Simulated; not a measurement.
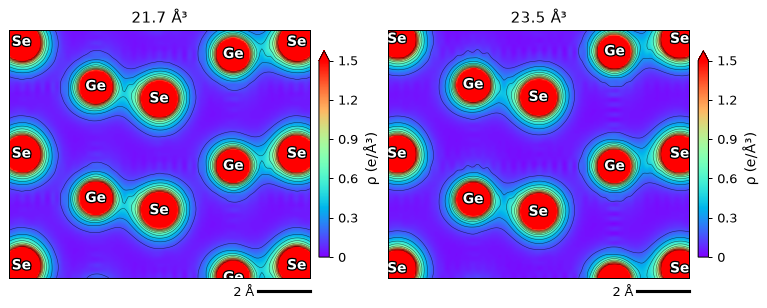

GeSe. The valence pseudo-density of cells scaled evenly to different volumes (given per atom above each panel), on the (010) plane of each (indices in the axes of the cell below), at one length scale and on one colour scale.

Theory: Kohn-Sham DFT of a periodic cell, rPW86-PBE, built-in PAW.

In a PAW calculation such maps are meaningful between the atoms, not at the nuclei.

The largest cell:

```xyz
8
Lattice="10.9320 0.0000 0.0000 0.0000 3.8703 0.0000 0.0000 0.0000 4.4376" Properties=species:S:1:pos:R:3 pbc="T T T"
Se    1.6179    0.9676    2.2321
Se    7.0839    0.9676    4.4243
Se    3.8481    2.9027    0.0133
Se    9.3141    2.9027    2.2055
Ge    9.6092    0.9676    0.4704
Ge    4.1432    0.9676    1.7484
Ge    6.7888    2.9027    2.6892
Ge    1.3228    2.9027    3.9672
```

| volume (Å³/atom) | Ge–Se contact in the plane (Å) | ρ at its midpoint (e/Å³) | pressure (GPa) | gap on the mesh (eV) | 
| --- | --- | --- | --- | --- |
| 21.66 | 2.504 | 0.499 | 10.7 | 0.61 | 
| 22.12 | 2.521 | ? | ? | ? | 
| 23.47 | 2.571 | 0.436 | 4.6 | 0.77 | 

Question: Estimate the missing row, and compare with the calculation.

Answer: Over the known rows ln ρ falls by 2.01 per Å of Ge–Se distance (the line through the two), which gives 0.482 e/Å³ at 2.521 Å; the calculation gives 0.485 e/Å³. For the pressure, a straight line in volume between the neighbouring rows gives 9.1 GPa; the calculation gives 9.0. For the gap on the mesh, a straight line in volume between the neighbouring rows gives 0.65 eV; the calculation gives 0.65.

Cost: 3 timed runs behind this (rPW86-PBE single point; inputs of 8 atoms) took 19 to 21 s of wall time each, on 2 threads of Arm Neoverse V1. Launch command: `dft run input.yaml --threads 2 --pin off --max-ram 5120MiB --backend cpu --events-out ev --progress --plain --runs-dir out`. The hosts were shared with other jobs. The program was a development build.
